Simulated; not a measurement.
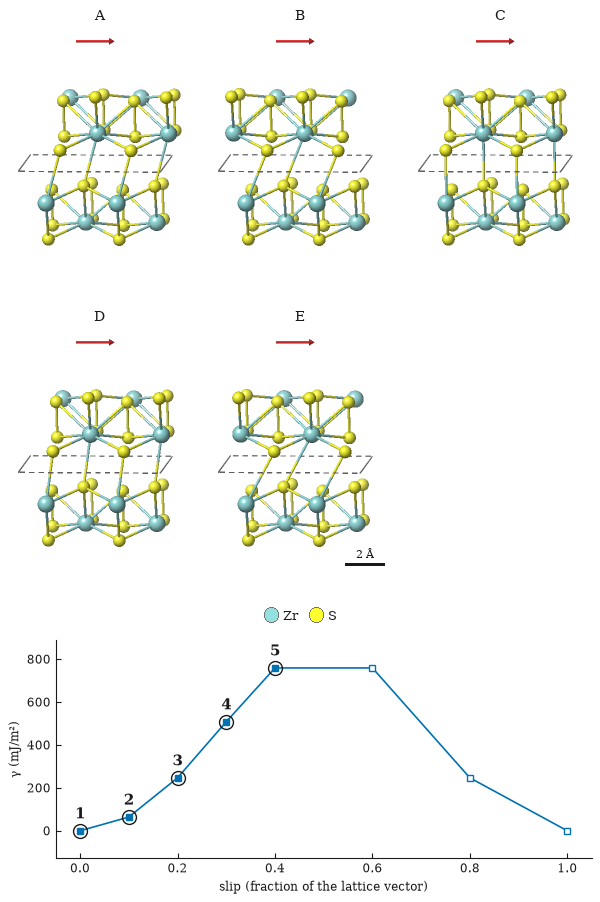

Energy scan for crystalline ZrS3 (P2_1/m), in which the crystal above a cut along the (1 0 −1) plane of the conventional cell (between a plane of S below and one of S above, 1.99 Å apart) is slid rigidly by fractions of an in-plane lattice vector 3.65 Å long (a generalised stacking fault). One cut stands in each cell, which starts 9.5 Å high; nothing is relaxed, and the dashed outline marks the cut, the arrow on top the direction of slip. The frames are shuffled; the numbered points of the plot belong to them. Hollow markers are points alike by symmetry, not computed again. A ball-and-stick model of the layers on both sides of the cut, seen from the side, nearly along the cut plane.

Computed with DFT r2SCAN, scalar-relativistic, plane waves, PAW. Settings: plane-wave cutoff 500 eV; k-point mesh 7 × 3 × 3; occupations gaussian; smearing width 0.05 eV; no spin polarisation. Energies (free energies at the smearing named) are counted from the relaxed crystal.

### Match the frames to the points.

Point 1 is frame C (the slip 0.00, 0 mJ/m²); 2 is frame D (the slip 0.10, 64 mJ/m²); 3 is frame A (the slip 0.20, 247 mJ/m²); 4 is frame B (the slip 0.30, 508 mJ/m²); 5 is frame E (the slip 0.40, 759 mJ/m²). The curve starts and ends at zero, since a full lattice vector restores the crystal. Its highest computed point is 759 mJ/m² at slip 0.40 and 0.60. The points are too sparse to place its extrema closely. Relaxation across the fault would lower the values.

Limits of the set-up: layers or molecules are held without a dispersion correction, so any spacing between them is unreliable.

Timing: 5 of the runs behind this (r2SCAN single point; inputs of 16 atoms) took 62 s to 2 min of wall time each (median 1.9 min), on 2 threads of Intel Xeon at 2.5 GHz (Skylake/Cascade Lake). Launch command: `dft run input.yaml --threads 2 --pin off --max-ram 5120MiB --backend cpu --events-out ev --progress --plain --runs-dir out`. The hosts were shared with other jobs. The program was a development build.
